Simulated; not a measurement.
## Ta: geometry relaxation (part 2 of 4)

The same run, continued: Ta (slab, 24 atoms in the cell); DFT PBE, scalar-relativistic, plane waves, PAW, no spin polarisation; cutoff 420 eV, 2×10×1 k-mesh, Gaussian smearing of 0.1 eV. The structure derives from an entry of the Crystallography Open Database. The input holds or restrains some coordinates. It belongs to a series of runs on one base structure; here: flat (0 0 1) slab.

Geometry of the input (Å; fractional positions):
```
19.9127  0.0000  0.0000
0.0000  3.3188  0.0000
0.0000  0.0000  18.6376
Ta 0.0000  0.0000  0.0805
Ta 0.0833  0.5000  0.1695
Ta 0.1667  0.0000  0.0805
Ta 0.2500  0.5000  0.1695
Ta 0.3333  0.0000  0.0805
Ta 0.4167  0.5000  0.1695
Ta 0.5000  0.0000  0.0805
Ta 0.5833  0.5000  0.1695
Ta 0.6667  0.0000  0.0805
Ta 0.7500  0.5000  0.1695
Ta 0.8333  0.0000  0.0805
Ta 0.9167  0.5000  0.1695
Ta 0.0000  0.0000  0.2586
Ta 0.0833  0.5000  0.3476
Ta 0.1667  0.0000  0.2586
Ta 0.2500  0.5000  0.3476
Ta 0.3333  0.0000  0.2586
Ta 0.4167  0.5000  0.3476
Ta 0.5000  0.0000  0.2586
Ta 0.5833  0.5000  0.3476
Ta 0.6667  0.0000  0.2586
Ta 0.7500  0.5000  0.3476
Ta 0.8333  0.0000  0.2586
Ta 0.9167  0.5000  0.3476
```

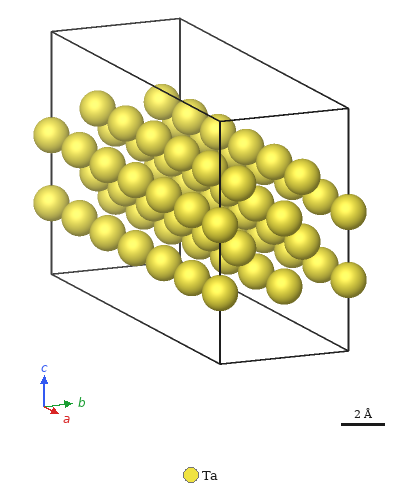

The geometry at step 4 of the log (spheres-only view of the 1 × 2 repeat of the cell, with the vacuum cut short, seen slightly off an axis).

The program's output, continued
```
SCF iter   1: F=—  HF=-238351.666614 eV  |F-HF|=—  |Δ(HF+E_count)|=         —  Δρ=1.23e-2  dr2=8.55e0  ethr=2.57e-3  p=0.000 e·Å  D=8.55e-6 V/Å  ΔV_dip=-0.00 eV  dr2_dipole=7.05e-1  V_vac-E_F(+/−)=4.08/4.08 eV  ⟨swp⟩=1.1  Hψ=7720  notcnv=0  defer=107
efield: sawtooth ramp at fractional position 0.6940 (handed on by an earlier solve), width 0.0400; the density the first Hamiltonian is built on has a dipole p = 0.000 e·Å; the dipole correction subtracts the counter field D = 8.55e-6 V/Å, which shifts the + side's vacuum level by -0.00 eV against the − side's; the planar-averaged density in the ramp window peaks in size at 1.1e-5 e/Å³
preconditioner: auto → LDOS  [metal: Δε(μ)=0.011 eV  Ē_g=3.299 eV  σ=0.100 eV  W_gap=0.06  n_scr=214 (ndim 8)  ℏωp=11.6 eV  f_vac=0.525  D(μ)=22.33/eV (n_scr^D=96)  β→1.0]
SCF iter   2: F=—  HF=-238351.396869 eV  |F-HF|=—  |Δ(HF+E_count)|=   2.70e-1  Δρ=9.43e-3  dr2=3.94e0  ethr=2.57e-3  p=0.162 e·Å  D=2.38e-2 V/Å  ΔV_dip=-0.44 eV  dr2_dipole=3.32e-2  V_vac-E_F(+/−)=3.62/4.06 eV  ⟨swp⟩=3.2  Hψ=3179  notcnv=2  defer=107
SCF iter   3: F=—  HF=-238350.932997 eV  |F-HF|=—  |Δ(HF+E_count)|=   4.64e-1  Δρ=1.61e-3  dr2=1.61e-1  ethr=1.26e-3  p=0.090 e·Å  D=1.32e-2 V/Å  ΔV_dip=-0.25 eV  dr2_dipole=5.69e-4  V_vac-E_F(+/−)=3.80/4.05 eV  ⟨swp⟩=3.2  Hψ=3578  notcnv=0  defer=143
SCF iter   4: F=—  HF=-238350.919167 eV  |F-HF|=—  |Δ(HF+E_count)|=   1.38e-2  Δρ=4.77e-4  dr2=1.83e-2  ethr=5.17e-5  p=0.108 e·Å  D=1.58e-2 V/Å  ΔV_dip=-0.29 eV  dr2_dipole=2.80e-3  V_vac-E_F(+/−)=3.75/4.04 eV  ⟨swp⟩=2.8  Hψ=2852  notcnv=0  defer=147
SCF iter   5: F=—  HF=-238350.917853 eV  |F-HF|=—  |Δ(HF+E_count)|=   1.31e-3  Δρ=1.50e-4  dr2=1.23e-3  ethr=5.86e-6  p=0.114 e·Å  D=1.68e-2 V/Å  ΔV_dip=-0.31 eV  dr2_dipole=4.11e-5  V_vac-E_F(+/−)=3.73/4.04 eV  ⟨swp⟩=2.0  Hψ=2998  notcnv=0  defer=147
SCF iter   6: F=—  HF=-238350.917912 eV  |F-HF|=—  |Δ(HF+E_count)|=   5.89e-5  Δρ=6.14e-5  dr2=1.50e-4  ethr=3.94e-7  p=0.119 e·Å  D=1.75e-2 V/Å  ΔV_dip=-0.33 eV  dr2_dipole=1.36e-5  V_vac-E_F(+/−)=3.72/4.04 eV  ⟨swp⟩=2.2  Hψ=3070  notcnv=0  defer=147
SCF iter   7: F=-238350.917920 eV  HF=-238350.917921 eV  |F-HF|=1.23e-6  |Δ(HF+E_count)|=   9.49e-6  Δρ=1.83e-5  dr2=1.09e-5  ethr=1.93e-8  p=0.122 e·Å  D=1.79e-2 V/Å  ΔV_dip=-0.33 eV  dr2_dipole=7.85e-9  V_vac-E_F(+/−)=3.71/4.04 eV  ⟨swp⟩=25.1  Hψ=24215  notcnv=0
WARN: efield: at this solve's end the planar-averaged density reaches 1.13e-5 e/Å³ inside the ramp window [0.6404, 0.7877] (bound 1e-5 e/Å³), and -1.89e-6 e/Å³ on another of its planes; by the running means of the window's planes the mean density over a ramp is at most 1.12e-5 e/Å³, which is held to the bound (the quickstart, § The vacuum guard, A window that rings); the window's nearer edge stands 5.46 Å from this solve's nearest atom along the axis. Its work functions, free energy, forces, stress, dipole, levels and responses can be off, and this figure does not tell by how much. A short vacuum, a low `basis.ecutwfc` or `basis.ecutrho_ratio` and negative occupations (`scf.occupations.method`) can put density there. See the manual's quickstart, § The vacuum guard
SCF 2 converged in 7 iterations: F = -238350.917920 eV  dr2 = 1.09e-5
[... from here on the iterations of each SCF are left out, up to the last one ...]
relax step   2: F+E_penalty+E_count = -238350.91791988 eV  Δ(F+E_penalty+E_count) = -3.550e-1 eV  max|allowed force component| = 7.671e-1 eV/Å  Δτ_max = 0.1947 Å  (7 SCF iters, dr2 threshold 6.01e-5 eV, accepted)
efield: sawtooth ramp at fractional position 0.6891 (placed anew in the vacuum of the place that an earlier solve handed on: the zero of the levels moves with the ramp), width 0.0400; the density the first Hamiltonian is built on has a dipole p = 0.122 e·Å; the dipole correction subtracts the counter field D = 1.79e-2 V/Å, which shifts the + side's vacuum level by -0.33 eV against the − side's; the planar-averaged density in the ramp window peaks in size at 8.0e-6 e/Å³
preconditioner: auto → LDOS  [metal: Δε(μ)=0.005 eV  Ē_g=3.250 eV  σ=0.100 eV  W_gap=0.03  n_scr=214 (ndim 8)  ℏωp=11.6 eV  f_vac=0.524  D(μ)=26.84/eV (n_scr^D=132)  β→1.0]
SCF 3 converged in 7 iterations: F = -238351.060009 eV  dr2 = 3.61e-6
  Residual-converged pass: ⟨swp⟩=1.1  Hψ=2305  notcnv=0  max |occ|·‖R‖ = 7.0e-9 eV (tolerance 1.0e-8 eV)  dr2=3.61e-6  dr2_onsite=1.34e-8  max |Δocc| = 2.4e-10
relax step   3: F+E_penalty+E_count = -238351.06000896 eV  Δ(F+E_penalty+E_count) = -1.421e-1 eV  max|allowed force component| = 1.944e-1 eV/Å  Δτ_max = 0.0764 Å  (7 SCF iters, dr2 threshold 3.68e-5 eV, accepted)
efield: sawtooth ramp at fractional position 0.6891 (handed on by an earlier solve), width 0.0400; the density the first Hamiltonian is built on has a dipole p = 0.073 e·Å; the dipole correction subtracts the counter field D = 1.07e-2 V/Å, which shifts the + side's vacuum level by -0.20 eV against the − side's; the planar-averaged density in the ramp window peaks in size at 1.1e-5 e/Å³
preconditioner: auto → LDOS  [metal: Δε(μ)=0.003 eV  Ē_g=3.201 eV  σ=0.100 eV  W_gap=0.02  n_scr=214 (ndim 8)  ℏωp=11.6 eV  f_vac=0.522  D(μ)=26.51/eV (n_scr^D=132)  β→1.0]
SCF 4 converged in 9 iterations: F = -238351.071739 eV  dr2 = 1.39e-8
relax step   4: F+E_penalty+E_count = -238351.07173914 eV  Δ(F+E_penalty+E_count) = -1.173e-2 eV  max|allowed force component| = 2.599e-2 eV/Å  Δτ_max = 0.0251 Å  (9 SCF iters, dr2 threshold 2.42e-6 eV, accepted)
SCF iter   1: F=—  HF=-238351.072775 eV  |F-HF|=—  |Δ(HF+E_count)|=         —  Δρ=3.33e-4  dr2=7.33e-3  ethr=5.55e-5  p=0.076 e·Å  D=1.12e-2 V/Å  ΔV_dip=-0.21 eV  dr2_dipole=8.98e-4  V_vac-E_F(+/−)=3.80/4.01 eV  ⟨swp⟩=1.9  Hψ=2760  notcnv=0  defer=7
efield: sawtooth ramp at fractional position 0.6891 (handed on by an earlier solve), width 0.0400; the density the first Hamiltonian is built on has a dipole p = 0.076 e·Å; the dipole correction subtracts the counter field D = 1.12e-2 V/Å, which shifts the + side's vacuum level by -0.21 eV against the − side's; the planar-averaged density in the ramp window peaks in size at 1.1e-5 e/Å³
preconditioner: auto → LDOS  [metal: Δε(μ)=0.012 eV  Ē_g=3.219 eV  σ=0.100 eV  W_gap=0.07  n_scr=214 (ndim 8)  ℏωp=11.6 eV  f_vac=0.523  D(μ)=26.56/eV (n_scr^D=132)  β→1.0]
SCF iter   2: F=—  HF=-238351.072612 eV  |F-HF|=—  |Δ(HF+E_count)|=   1.63e-4  Δρ=2.29e-4  dr2=3.79e-3  ethr=2.35e-6  p=0.079 e·Å  D=1.16e-2 V/Å  ΔV_dip=-0.22 eV  dr2_dipole=8.14e-5  V_vac-E_F(+/−)=3.79/4.01 eV  ⟨swp⟩=2.0  Hψ=3157  notcnv=0  defer=7
SCF iter   3: F=—  HF=-238351.072362 eV  |F-HF|=—  |Δ(HF+E_count)|=   2.50e-4  Δρ=5.02e-5  dr2=1.94e-4  ethr=1.22e-6  p=0.078 e·Å  D=1.14e-2 V/Å  ΔV_dip=-0.21 eV  dr2_dipole=2.17e-5  V_vac-E_F(+/−)=3.80/4.01 eV  ⟨swp⟩=2.0  Hψ=2797  notcnv=0  defer=7
SCF iter   4: F=—  HF=-238351.072380 eV  |F-HF|=—  |Δ(HF+E_count)|=   1.82e-5  Δρ=1.16e-5  dr2=5.29e-6  ethr=6.21e-8  p=0.078 e·Å  D=1.14e-2 V/Å  ΔV_dip=-0.21 eV  dr2_dipole=4.61e-7  V_vac-E_F(+/−)=3.80/4.01 eV  ⟨swp⟩=2.4  Hψ=2989  notcnv=0  defer=7
SCF iter   5: F=—  HF=-238351.072175 eV  |F-HF|=—  |Δ(HF+E_count)|=   2.05e-4  Δρ=3.27e-6  dr2=2.86e-7  ethr=1.70e-9  p=0.078 e·Å  D=1.14e-2 V/Å  ΔV_dip=-0.21 eV  dr2_dipole=1.49e-9  V_vac-E_F(+/−)=3.80/4.01 eV  ⟨swp⟩=3.0  Hψ=3418  notcnv=0  defer=7
SCF iter   6: F=-238351.072175 eV  HF=-238351.072175 eV  |F-HF|=2.16e-8  |Δ(HF+E_count)|=   4.28e-9  Δρ=1.18e-6  dr2=2.99e-8  ethr=3.21e-11  p=0.078 e·Å  D=1.14e-2 V/Å  ΔV_dip=-0.21 eV  dr2_dipole=3.56e-9  V_vac-E_F(+/−)=3.80/4.01 eV  ⟨swp⟩=18.4  Hψ=18126  notcnv=0
SCF 5 converged in 6 iterations: F = -238351.072175 eV  dr2 = 2.99e-8
relax step   5: F+E_penalty+E_count = -238351.07217491 eV  Δ(F+E_penalty+E_count) = -4.358e-4 eV  max|allowed force component| = 2.096e-3 eV/Å  Δτ_max = 0.0053 Å  (6 SCF iters, accepted)
WARN: The output density's exchange-correlation potential varies sharply where the density is thin. Do not read a vacuum level from v_tot or v_xc, or from such a field of the output density. On a cell that repeats whose density bears no net charge and no dipole along the vacuum's axis use v_es (v_loc + v_h of the components); under efield.dipole_correction with no amplitude use v_es + v_field, which holds any external_charges[].barrier, or the levels of the report's work_function block, which leave it out; under a non-zero efield.amplitude the vacuum is tilted and has no level; on a cell that repeats and bears such a dipole with no correction it is tilted too, and efield.dipole_correction with no amplitude gives each side of its ramp a level where efield: is served; in a cell that repeats whose density bears a net charge (total_charge, or a fill off its count) it is curved and has none; of a slab under crystal.periodic whose density bears no net charge use v_es, which has a level on each side, short of where the two are joined; of another it falls or rises all the way out and has none; of a slab beside external_charges read slab_vacuum_level instead, which it has where they leave it neutral. The grid or the basis barely resolves most such structure, and the values can differ between equally converged runs; as a rule a tighter scf.convergence.dr2_threshold does not remove it. Where the density itself ripples (under the LDA too) a higher basis.ecutwfc lessens it. The files hold the spikes' plane waves up to the density's cutoff. Files: v_tot_of_output_density and the like, and their columns of v_z.tsv (output.write_potential); v_xc_of_output_density and the like, and their columns of v_comp_z.tsv (output.write_potential_components). Measured: with its Gaussian average of σ = 0.25 Å subtracted twice, the exchange-correlation potential is over 0.1 eV at 17358 of the grid points where the equally averaged density (valence and model cores) is under 1e-3 e/Å³, and 0.943 eV at the most among them, at an averaged density of 1.1e-6 e/Å³. The input density's (outcome.potential() and, of a run that writes arrays, v_tot and v_xc) is over 0.1 eV, so measured, at 9852 points of its own thin density, 0.713 eV at the most. See output.write_potential in the manual, Limitations
SCF converged after 6 iterations
Free energy (F): -238351.072175 eV
Harris-Foulkes:  -238351.072175 eV  (|F-HF|=2.16e-8)
Internal energy: -238350.939340 eV  (E = F + TS)
E sigma→0 (E₀):  -238351.005758 eV
Entropy (-TS):   -0.132835 eV (-5.535 meV/atom)
Fermi energy:    4.369835 eV
Dipole field:    D = 0.011406 V/Å  (p = 0.077635 e·Å, saw-weighted, corrected)
Work function:   Φ+ = 3.7975 eV   Φ− = 4.0101 eV
Levels:          The Fermi level and band energies are counted from a zero that moves with the ramp; work functions are not
--- Per-component energies (eV) ---
  E_band       = -7102.199951
  E_kinetic    = 8716.429623
  E_local      = -192690.609647  (includes V_loc(G=0)·N_el)
  E_nonlocal   = 349.399588
  E_hartree    = 92033.675032
  E_xc         = -5205.913419
  E_vxc        = -4847.155832  (∫ρ·V_xc dr)
  E_paw        = -201510.206782  (= ΣΔE_a)
  E_vpaw       = -2697.451455  (= ΣTr[D̂ρ^β])
  E_aug_tail   = 0.003533  (compensation charges beyond the density's cutoff)
  E_efield     = 0.000443  (sawtooth field / dipole correction)
  E_vefield    = -0.168275  (∫n·V_field dr)
  E_ewald      = 59956.282289
  E_smearing   = -0.132835  (= −TS)
  E_closure    = 0.000000  (closes the sum)
  Σ components = -238351.072175   (vs F -238351.072175, Δ=0.00e0)
--- Forces (eV/Å), atoms counted from 1 ---
  atom   1  Ta     0.00000000     0.00000000     0.81349509
  atom   2  Ta    -0.00000000    -0.00000000    -0.81262374
  atom   3  Ta     0.00000000    -0.00000000     0.81349509
  atom   4  Ta    -0.00000000     0.00000000    -0.81262374
  atom   5  Ta     0.00000000    -0.00000000     0.81349509
  atom   6  Ta    -0.00000000     0.00000000    -0.81262374
  atom   7  Ta    -0.00000000    -0.00000000     0.81349509
  atom   8  Ta     0.00000000    -0.00000000    -0.81262374
  atom   9  Ta    -0.00000000    -0.00000000     0.81349509
  atom  10  Ta     0.00000000     0.00000000    -0.81262374
  atom  11  Ta    -0.00000000     0.00000000     0.81349509
  atom  12  Ta     0.00000000    -0.00000000    -0.81262374
  atom  13  Ta     0.00000000    -0.00000000     0.00123739
  atom  14  Ta     0.00000000     0.00000000    -0.00209636
  atom  15  Ta    -0.00000000    -0.00000000     0.00123739
  atom  16  Ta     0.00000000     0.00000000    -0.00209636
  atom  17  Ta    -0.00000000    -0.00000000     0.00123739
  atom  18  Ta    -0.00000000     0.00000000    -0.00209636
  atom  19  Ta    -0.00000000     0.00000000     0.00123739
  atom  20  Ta     0.00000000     0.00000000    -0.00209636
  atom  21  Ta     0.00000000     0.00000000     0.00123739
  atom  22  Ta     0.00000000     0.00000000    -0.00209636
  atom  23  Ta     0.00000000     0.00000000     0.00123739
  atom  24  Ta     0.00000000    -0.00000000    -0.00209636
  max |Σ_I F_I| component: 7.42e-5 eV/Å
--- Band table (eV; the first three rows and the last of 12) ---
  k-point 0: bands = ["-63.9655", "-63.9633", "-63.9633", "-63.9588", "-63.9588", "-63.9565", "-63.7631", "-63.7601", "-63.7601", "-63.7542", "-63.7542", "-63.7513", "-63.0966", "-63.0934", "-63.0934", "-63.0868", "-63.0868", "-63.0835", "-62.8283", "-62.8265", "-62.8265", "-62.8231", "-62.8231", "-62.8214", "-30.5913", "-30.5745", "-30.5602", "-30.5602", "-30.5368", "-30.5368", "-30.5343", "-30.5343", "-30.5233", "-30.4653", "-30.4416", "-30.4416", "-30.4271", "-30.4193", "-30.4193", "-30.4020",
      "-30.4020", "-30.3839", "-30.3796", "-30.3796", "-30.3613", "-30.3588", "-30.3433", "-30.3433", "-30.3125", "-30.3125", "-30.2972", "-30.2794", "-30.2794", "-30.2183", "-30.2180", "-30.1944", "-30.1944", "-30.1432", "-30.1432", "-30.1160", "-29.7547", "-29.7297", "-29.7297", "-29.7270", "-29.6976", "-29.6976", "-29.6807", "-29.6720", "-29.6720", "-29.6425", "-29.6425", "-29.5821", "-29.5807", "-29.5745", "-29.5745", "-29.5479", "-29.5479", "-29.5218", "-29.3021", "-29.2483",
      "-29.2468", "-29.2468", "-29.2062", "-29.2062", "-29.2056", "-29.2056", "-29.2041", "-29.1648", "-29.1648", "-29.1625", "-29.1625", "-29.1533", "-29.1533", "-29.1460", "-29.1315", "-29.1310", "-3.0651", "-2.5133", "-2.5133", "-1.1253", "-1.1253", "-1.0504", "-0.6813", "-0.6813", "-0.0672", "-0.0672", "-0.0336", "0.0006", "0.5327", "0.6993", "0.6993", "0.8206", "0.8206", "0.8324", "0.8655", "0.8852", "1.0287", "1.0287", "1.0409", "1.1789",
      "1.1789", "1.2518", "1.2518", "1.8835", "2.1657", "2.1657", "2.2599", "2.2599", "2.8478", "2.9393", "2.9419", "2.9618", "3.1315", "3.1315", "3.2830", "3.2830", "3.5208", "3.5208", "3.6219", "3.6219", "3.6648", "3.6648", "3.8953", "3.8953", "3.8954", "3.8954", "4.1042", "4.1042", "4.1915", "4.1943", "4.1943", "4.2453", "4.2461", "4.3389", "4.3769", "4.4050", "4.4050", "4.4817", "4.5300", "4.6456",
      "4.6456", "4.7166", "4.7168", "4.7802", "4.7802", "4.8365", "4.9256", "4.9256", "4.9590", "4.9595", "5.1673", "5.1673", "5.1750", "5.1750", "5.2114", "5.3332", "5.3332", "5.3773", "5.3773", "5.7949", "5.8193", "5.8193", "6.0084", "6.1225", "6.1231", "6.1398", "6.1398", "6.2263"]
```

Run time: a run of the PBE relaxation behind this (24 atoms in its input) took 16 min of wall time on 4 threads of Intel Xeon at 2.5 GHz (Skylake/Cascade Lake), with a peak memory of 4.9 GiB. The command was `dft run input.yaml --threads 4 --pin off --max-ram 11264MiB --backend cpu --events-out ev --progress --plain --runs-dir out`. The host was shared, so the time is rough. The program was a development build.
